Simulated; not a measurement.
## Run report: TaC, band-structure calculation (part 2 of 3)

The same run, continued: TaC (slab, 22 atoms in the cell); DFT PBE, spin-orbit coupling, plane waves, PAW; cutoff 420 eV, 9×7×1 k-mesh, Gaussian smearing of 0.1 eV. The structure derives from an entry of the Crystallography Open Database. It belongs to a series of runs on one base structure; here: bands of the relaxed slab with spin-orbit coupling.

Geometry of the input (Å; fractional positions):
```
4.4753  0.0000  0.0000
-2.2376  5.0035  0.0000
0.0000  0.0000  25.0070
Ta 0.7078  0.4158  0.3077
C  0.2064  0.4129  0.2977
Ta 0.3889  0.7780  0.3445
C  0.8933  0.7869  0.3390
Ta 0.0864  0.1733  0.3749
C  0.6000  0.2001  0.3786
Ta 0.7977  0.5957  0.4224
C  0.2986  0.5973  0.4197
Ta 0.5073  0.0147  0.4582
C  -0.0011  -0.0022  0.4595
Ta 0.2000  0.4000  0.5000
C  0.7000  0.4000  0.5000
Ta 0.8927  0.7853  0.5418
C  0.4011  0.8022  0.5405
Ta 0.6023  0.2043  0.5776
C  0.1014  0.2027  0.5803
Ta 0.3136  0.6267  0.6251
C  0.8000  0.5999  0.6214
Ta 0.0111  0.0220  0.6555
C  0.5067  0.0131  0.6610
Ta 0.6922  0.3842  0.6923
C  0.1936  0.3871  0.7023
```

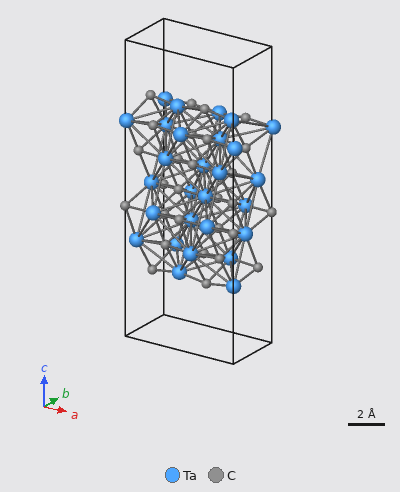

Figure 1. The structure as given in the input (ball-and-stick view of the 2 × 1 repeat of the cell, with the vacuum cut short, seen slightly off an axis). An atom can appear more than once, as a periodic image.

**Output, continued**
```
  k-point 0: bands = ["-62.2132", "-62.2132", "-62.1519", "-62.1519", "-62.1456", "-62.1456", "-62.0815", "-62.0815", "-62.0780", "-62.0780", ... 77 levels left out ..., "-25.7030", "-7.8651", "-7.8651", "-6.9541", "-6.9541", "-6.0492", "-6.0492", "-5.7853", "-5.7853", "-5.4057", "-5.4057", "-5.3038", "-5.3038", "-5.1654", "-5.1654", "-4.9535", "-4.9535", "-4.9197", "-4.9197", "-3.8700", "-3.8700", "-3.8682", "-3.8682", "0.0098", "0.0098", "0.2369", "0.2369", "0.3262", "0.3262",
      "0.5792", "0.5792", "0.9498", "0.9498", "1.1258", "1.1258", "1.3140", "1.3140", "1.3570", "1.3570", "1.4650", "1.4650", "1.5887", "1.5887", "1.5988", "1.5988", "1.7075", "1.7075", "1.8560", "1.8560", "1.9511", "1.9511", "1.9739", "1.9739", "2.0731", "2.0731", "2.1059", "2.1059", "2.3619", "2.3619", "2.4405", "2.4405", "2.6724", "2.6724", "2.8372", "2.8372", "3.0869", "3.0869", "3.1003", "3.1003",
      "3.1735", "3.1735", "3.3432", "3.3432", "3.5159", "3.5159", "3.9037", "3.9037", "4.0164", "4.0164", "4.0165", "4.0165", "4.4394", "4.4394", "4.6811", "4.6811", "4.6954", "4.6954", "5.1332", "5.1332", "5.2716", "5.2716", "5.3709", "5.3709", "5.4501", "5.4501", "5.5118", "5.5118", "5.7198", "5.7198", "5.9281", "5.9281", "6.0392", "6.0392", "6.5930", "6.5930", "7.0294", "7.0294", "7.0871", "7.0871",
      "7.2256", "7.2256", "7.4863", "7.4863", "7.5103", "7.5103", "7.6141", "7.6141", "7.7058", "7.7058", "7.7306", "7.7306", "7.9501", "7.9501", "8.2468", "8.2468", "8.3721", "8.3721", "8.3954", "8.3954", "8.4973", "8.4973", "9.0006", "9.0006", "9.0216", "9.0216", "9.1206", "9.1206", "9.1552", "9.1552", "9.2525", "9.2525", "9.3371", "9.3371", "9.3719", "9.3719", "9.6732", "9.6732", "9.8210", "9.8210",
      "9.8350", "9.8350", "9.9663", "9.9663", "10.1220", "10.1220", "10.2326", "10.2326", "10.3566", "10.3566", "10.4373", "10.4373", "10.4828", "10.4828", "10.6479", "10.6479", "10.6529", "10.6529", "10.7054", "10.7054", "10.8252", "10.8252", "10.9006", "10.9006", "10.9307", "10.9307", "11.1980", "11.1980", "11.4129", "11.4129", "11.4623", "11.4623", "11.6464", "11.6464", "11.6880", "11.6880", "11.9133", "11.9133", "12.2274", "12.2274",
      "12.3020", "12.3020", "12.5813", "12.5813", "12.6198", "12.6198", "12.7136", "12.7136", "12.8865", "12.8865", "13.2750"]
  k-point 1: bands = ["-62.2125", "-62.2125", "-62.1523", "-62.1523", "-62.1452", "-62.1452", "-62.0816", "-62.0816", "-62.0784", "-62.0784", ... 77 levels left out ..., "-25.7087", "-7.7269", "-7.7269", "-6.8487", "-6.8487", "-6.0373", "-6.0373", "-5.7683", "-5.7683", "-5.4832", "-5.4832", "-5.4064", "-5.4064", "-5.2353", "-5.2353", "-4.9964", "-4.9964", "-4.9260", "-4.9260", "-3.9140", "-3.9140", "-3.8767", "-3.8767", "-0.2903", "-0.2903", "0.0436", "0.0436", "0.6432", "0.6432",
      "0.7752", "0.7752", "0.9366", "0.9366", "1.1970", "1.1970", "1.2833", "1.2833", "1.4200", "1.4200", "1.4894", "1.4894", "1.5953", "1.5953", "1.7004", "1.7004", "1.7749", "1.7749", "1.8472", "1.8472", "1.9099", "1.9099", "1.9971", "1.9971", "2.0835", "2.0835", "2.1520", "2.1520", "2.2565", "2.2565", "2.5145", "2.5145", "2.7966", "2.7966", "2.8595", "2.8595", "3.1016", "3.1016", "3.1670", "3.1670",
      "3.2400", "3.2400", "3.3588", "3.3588", "3.5126", "3.5126", "3.8508", "3.8508", "3.9641", "3.9641", "4.0890", "4.0890", "4.4047", "4.4047", "4.4794", "4.4794", "4.5375", "4.5375", "4.6797", "4.6797", "4.8591", "4.8591", "5.0227", "5.0227", "5.4255", "5.4255", "5.5904", "5.5904", "5.7406", "5.7406", "5.8032", "5.8032", "6.0317", "6.0317", "6.6488", "6.6488", "6.7603", "6.7603", "7.0355", "7.0355",
      "7.2376", "7.2376", "7.3833", "7.3833", "7.5141", "7.5141", "7.6183", "7.6183", "7.8325", "7.8325", "7.8613", "7.8613", "8.1826", "8.1826", "8.4546", "8.4546", "8.5606", "8.5606", "8.6036", "8.6036", "8.7132", "8.7132", "8.8595", "8.8595", "9.0477", "9.0477", "9.1670", "9.1670", "9.2904", "9.2904", "9.3577", "9.3577", "9.4065", "9.4065", "9.6856", "9.6856", "9.7683", "9.7683", "9.8069", "9.8069",
      "9.8917", "9.8917", "9.9838", "9.9838", "10.1327", "10.1327", "10.2829", "10.2829", "10.4119", "10.4119", "10.5209", "10.5209", "10.5846", "10.5846", "10.6642", "10.6642", "10.6965", "10.6965", "10.7428", "10.7428", "10.8313", "10.8313", "10.8894", "10.8894", "11.0592", "11.0592", "11.1321", "11.1321", "11.4004", "11.4004", "11.4433", "11.4433", "11.5827", "11.5827", "11.7882", "11.7882", "11.8581", "11.8581", "11.9698", "11.9698",
      "12.1702", "12.1702", "12.2237", "12.2237", "12.6994", "12.6994", "12.9245", "12.9245", "13.1152", "13.1152", "13.2343"]
  k-point 2: bands = ["-62.2108", "-62.2108", "-62.1531", "-62.1531", "-62.1442", "-62.1442", "-62.0818", "-62.0818", "-62.0793", "-62.0793", ... 77 levels left out ..., "-25.7275", "-7.3369", "-7.3369", "-6.5617", "-6.5617", "-6.0411", "-6.0411", "-5.8152", "-5.8152", "-5.7052", "-5.7052", "-5.4685", "-5.4685", "-5.3793", "-5.3793", "-5.1497", "-5.1497", "-5.0161", "-5.0161", "-4.0169", "-4.0169", "-3.9486", "-3.9486", "-0.1849", "-0.1849", "-0.0951", "-0.0951", "0.4995", "0.4995",
      "0.8755", "0.8755", "0.9588", "0.9588", "1.1226", "1.1226", "1.3501", "1.3501", "1.5032", "1.5032", "1.5829", "1.5829", "1.6757", "1.6757", "1.7833", "1.7833", "1.8492", "1.8492", "1.8883", "1.8883", "1.9842", "1.9842", "2.0082", "2.0082", "2.1301", "2.1301", "2.1659", "2.1659", "2.3930", "2.3930", "2.5309", "2.5309", "2.8584", "2.8584", "2.9559", "2.9559", "3.1403", "3.1403", "3.2460", "3.2460",
      "3.3385", "3.3385", "3.3844", "3.3844", "3.4469", "3.4469", "3.6468", "3.6468", "3.7750", "3.7750", "3.9459", "3.9459", "4.0472", "4.0472", "4.4184", "4.4184", "4.4624", "4.4624", "4.5340", "4.5340", "4.6419", "4.6419", "4.7125", "4.7125", "5.0260", "5.0260", "5.4050", "5.4050", "5.4977", "5.4977", "5.7057", "5.7057", "5.9404", "5.9404", "6.4833", "6.4833", "6.5920", "6.5920", "6.9660", "6.9660",
      "7.1917", "7.1917", "7.2275", "7.2275", "7.7503", "7.7503", "7.9097", "7.9097", "7.9852", "7.9852", "8.0707", "8.0707", "8.3424", "8.3424", "8.4496", "8.4496", "8.6747", "8.6747", "8.7898", "8.7898", "8.9380", "8.9380", "9.1771", "9.1771", "9.3253", "9.3253", "9.3443", "9.3443", "9.4660", "9.4660", "9.5871", "9.5871", "9.6342", "9.6342", "9.7124", "9.7124", "9.8350", "9.8350", "9.9923", "9.9923",
      "10.0379", "10.0379", "10.2133", "10.2133", "10.2853", "10.2853", "10.3226", "10.3226", "10.4265", "10.4265", "10.5068", "10.5068", "10.6062", "10.6062", "10.6692", "10.6692", "10.7579", "10.7579", "10.8076", "10.8076", "10.8477", "10.8477", "10.9412", "10.9412", "11.1123", "11.1123", "11.2581", "11.2581", "11.3314", "11.3314", "11.3937", "11.3937", "11.4553", "11.4553", "11.4821", "11.4821", "11.6271", "11.6271", "12.0055", "12.0055",
      "12.2280", "12.2280", "12.4096", "12.4096", "12.6756", "12.6756", "12.8818", "12.8818", "13.0238", "13.0238", "13.1007"]
  k-point 31: bands = ["-62.2074", "-62.2074", "-62.1508", "-62.1508", "-62.1480", "-62.1480", "-62.0818", "-62.0818", "-62.0800", "-62.0800", ... 77 levels left out ..., "-25.7535", "-6.4118", "-6.4118", "-5.5872", "-5.5872", "-5.1544", "-5.1544", "-5.0995", "-5.0995", "-4.7659", "-4.7659", "-4.7328", "-4.7328", "-4.5679", "-4.5679", "-4.3035", "-4.3035", "-4.2007", "-4.2007", "-3.1647", "-3.1647", "-3.1086", "-3.1086", "-1.3782", "-1.3782", "-1.2494", "-1.2494", "-0.8592", "-0.8592",
      "-0.7060", "-0.7060", "-0.5916", "-0.5916", "-0.4084", "-0.4084", "0.0982", "0.0982", "0.1885", "0.1885", "0.6424", "0.6424", "0.9070", "0.9070", "1.1013", "1.1013", "1.2430", "1.2430", "1.3419", "1.3419", "1.3958", "1.3958", "1.4259", "1.4259", "1.4872", "1.4872", "1.5315", "1.5315", "1.5702", "1.5702", "1.6451", "1.6451", "1.7228", "1.7228", "1.7941", "1.7941", "1.9221", "1.9221", "2.0004", "2.0004",
      "2.0932", "2.0932", "2.3013", "2.3013", "2.3654", "2.3654", "2.6357", "2.6357", "2.8252", "2.8252", "2.8645", "2.8645", "3.2550", "3.2550", "3.6286", "3.6286", "3.8348", "3.8348", "4.1002", "4.1002", "4.6835", "4.6835", "6.0619", "6.0619", "6.7118", "6.7118", "6.8571", "6.8571", "7.2544", "7.2544", "7.3965", "7.3965", "7.4510", "7.4510", "7.5781", "7.5781", "7.7246", "7.7246", "7.8989", "7.8989",
      "8.1015", "8.1015", "8.2550", "8.2550", "8.2839", "8.2839", "8.3918", "8.3918", "8.4728", "8.4728", "8.5991", "8.5991", "8.6578", "8.6578", "8.8064", "8.8064", "8.8746", "8.8746", "8.9269", "8.9269", "9.0182", "9.0182", "9.1630", "9.1630", "9.2276", "9.2276", "9.2876", "9.2876", "9.4342", "9.4342", "9.5443", "9.5443", "9.6422", "9.6422", "9.7320", "9.7320", "9.8571", "9.8571", "9.8927", "9.8927",
      "9.9529", "9.9529", "10.1242", "10.1242", "10.2136", "10.2136", "10.3995", "10.3995", "10.4742", "10.4742", "10.5643", "10.5643", "10.7882", "10.7882", "11.0692", "11.0692", "11.1641", "11.1641", "11.4958", "11.4958", "11.6272", "11.6272", "11.9115", "11.9115", "12.2122", "12.2122", "12.2867", "12.2867", "12.4390", "12.4390", "12.5343", "12.5343", "12.6920", "12.6920", "12.9070", "12.9070", "12.9410", "12.9410", "13.2774", "13.2774",
      "13.3260", "13.3260", "13.4359", "13.4359", "13.5302", "13.5302", "13.6077", "13.6077", "13.8607", "13.8607", "13.9542"]
--- Löwdin populations: 22 sites ---
  site symbol       q [e]
     0     Ta     12.1266
     1      C      4.8362
     2     Ta     12.1638
     3      C      4.7289
     4     Ta     12.1524
     5      C      4.7686
     6     Ta     12.1374
     7      C      4.7908
     8     Ta     12.1459
     9      C      4.8277
    10     Ta     12.1410
    11      C      4.7613
    12     Ta     12.1459
    13      C      4.8277
    14     Ta     12.1374
    15      C      4.7908
    16     Ta     12.1524
    17      C      4.7686
    18     Ta     12.1638
    19      C      4.7289
    20     Ta     12.1266
    21      C      4.8362
  spilling = 0.003963 (of n_electrons = 187.000000)
```

**File populations.tsv**
```
# site	symbol	l	j	q
# orbitals = lowdin
# n_electrons = 187.000000
# spilling = 0.003963
0	Ta	0_5S	0.5	1.957123
0	Ta	0_6S	0.5	0.541766
0	Ta	1_5P	0.5	1.991132
0	Ta	1_5P	1.5	3.973503
0	Ta	2_5D	1.5	1.587354
0	Ta	2_5D	2.5	2.075757
1	C	0_2S	0.5	1.426249
1	C	1_2P	0.5	1.154096
1	C	1_2P	1.5	2.255891
2	Ta	0_5S	0.5	1.949431
2	Ta	0_6S	0.5	0.528002
2	Ta	1_5P	0.5	1.994332
2	Ta	1_5P	1.5	3.983014
2	Ta	2_5D	1.5	1.580093
2	Ta	2_5D	2.5	2.128927
3	C	0_2S	0.5	1.309374
3	C	1_2P	0.5	1.150297
3	C	1_2P	1.5	2.269192
4	Ta	0_5S	0.5	1.946216
4	Ta	0_6S	0.5	0.507672
4	Ta	1_5P	0.5	1.995743
4	Ta	1_5P	1.5	3.987739
4	Ta	2_5D	1.5	1.574009
4	Ta	2_5D	2.5	2.140996
5	C	0_2S	0.5	1.268280
5	C	1_2P	0.5	1.178151
5	C	1_2P	1.5	2.322183
6	Ta	0_5S	0.5	1.943419
6	Ta	0_6S	0.5	0.490104
6	Ta	1_5P	0.5	1.996186
6	Ta	1_5P	1.5	3.989222
6	Ta	2_5D	1.5	1.570432
6	Ta	2_5D	2.5	2.147999
7	C	0_2S	0.5	1.287933
7	C	1_2P	0.5	1.178969
7	C	1_2P	1.5	2.323890
8	Ta	0_5S	0.5	1.944922
8	Ta	0_6S	0.5	0.490452
8	Ta	1_5P	0.5	1.996002
8	Ta	1_5P	1.5	3.988801
8	Ta	2_5D	1.5	1.570381
8	Ta	2_5D	2.5	2.155370
9	C	0_2S	0.5	1.292095
9	C	1_2P	0.5	1.190532
9	C	1_2P	1.5	2.345068
10	Ta	0_5S	0.5	1.944688
10	Ta	0_6S	0.5	0.493169
10	Ta	1_5P	0.5	1.996076
10	Ta	1_5P	1.5	3.989004
10	Ta	2_5D	1.5	1.566299
10	Ta	2_5D	2.5	2.151759
11	C	0_2S	0.5	1.253594
11	C	1_2P	0.5	1.180238
11	C	1_2P	1.5	2.327461
12	Ta	0_5S	0.5	1.944922
12	Ta	0_6S	0.5	0.490452
12	Ta	1_5P	0.5	1.996002
12	Ta	1_5P	1.5	3.988801
12	Ta	2_5D	1.5	1.570381
12	Ta	2_5D	2.5	2.155370
13	C	0_2S	0.5	1.292095
13	C	1_2P	0.5	1.190532
13	C	1_2P	1.5	2.345068
14	Ta	0_5S	0.5	1.943419
14	Ta	0_6S	0.5	0.490104
14	Ta	1_5P	0.5	1.996186
14	Ta	1_5P	1.5	3.989222
14	Ta	2_5D	1.5	1.570432
14	Ta	2_5D	2.5	2.147999
15	C	0_2S	0.5	1.287933
15	C	1_2P	0.5	1.178969
15	C	1_2P	1.5	2.323890
16	Ta	0_5S	0.5	1.946216
16	Ta	0_6S	0.5	0.507672
16	Ta	1_5P	0.5	1.995743
16	Ta	1_5P	1.5	3.987739
16	Ta	2_5D	1.5	1.574009
16	Ta	2_5D	2.5	2.140996
17	C	0_2S	0.5	1.268280
17	C	1_2P	0.5	1.178151
17	C	1_2P	1.5	2.322183
18	Ta	0_5S	0.5	1.949431
18	Ta	0_6S	0.5	0.528002
18	Ta	1_5P	0.5	1.994332
18	Ta	1_5P	1.5	3.983014
18	Ta	2_5D	1.5	1.580093
18	Ta	2_5D	2.5	2.128927
19	C	0_2S	0.5	1.309374
19	C	1_2P	0.5	1.150297
19	C	1_2P	1.5	2.269192
20	Ta	0_5S	0.5	1.957123
20	Ta	0_6S	0.5	0.541766
20	Ta	1_5P	0.5	1.991132
20	Ta	1_5P	1.5	3.973503
20	Ta	2_5D	1.5	1.587354
20	Ta	2_5D	2.5	2.075757
21	C	0_2S	0.5	1.426249
21	C	1_2P	0.5	1.154096
21	C	1_2P	1.5	2.255891
```

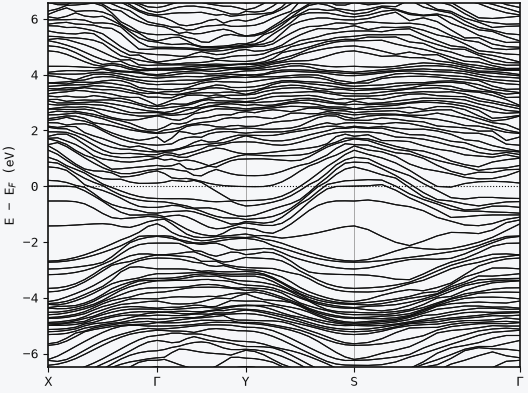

Figure 2. Band structure along X–Γ–Y–S–Γ, with energies from the Fermi level. Bands cross the Fermi level: a metal at this level of theory.

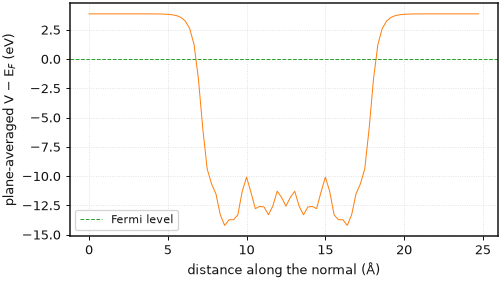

Figure 3. Plane average of the electrostatic potential energy of an electron across the cell, from the Fermi level. The vacuum level lies 3.86 eV above the Fermi level.

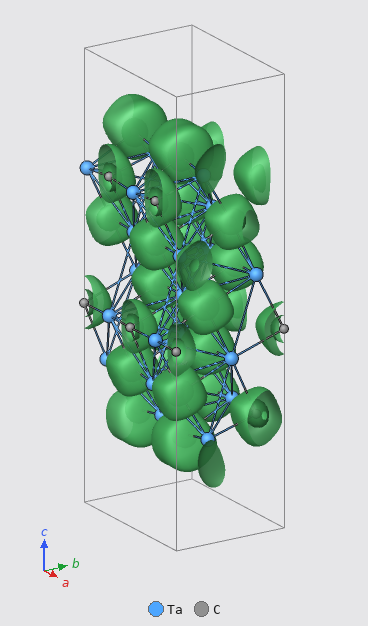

Figure 4. Isosurface of the ELF at 0.65 (green), seen slightly off an axis. Core shells and regions of very low density are left out. Sticks mark near contacts. Values along the shortest contacts: Ta–C (2.02 Å): the ELF is about 0.35 at the midpoint. Ta–Ta (3.01 Å): the ELF is about 0.30 at the midpoint; no localised pair between them. Core electrons are frozen (PAW), so the fields are smoothed inside the atomic spheres.

Run time: the PBE single point with spin-orbit coupling behind this (22 atoms in its input) needed 35 min of wall time on 8 threads of Arm Neoverse V2, with a peak memory of 14 GiB. The command was `dft run input.yaml --threads 8 --pin off --max-ram 15360MiB --backend cpu --events-out ev --progress --plain --runs-dir out`. The host was shared, and the program was a development build.
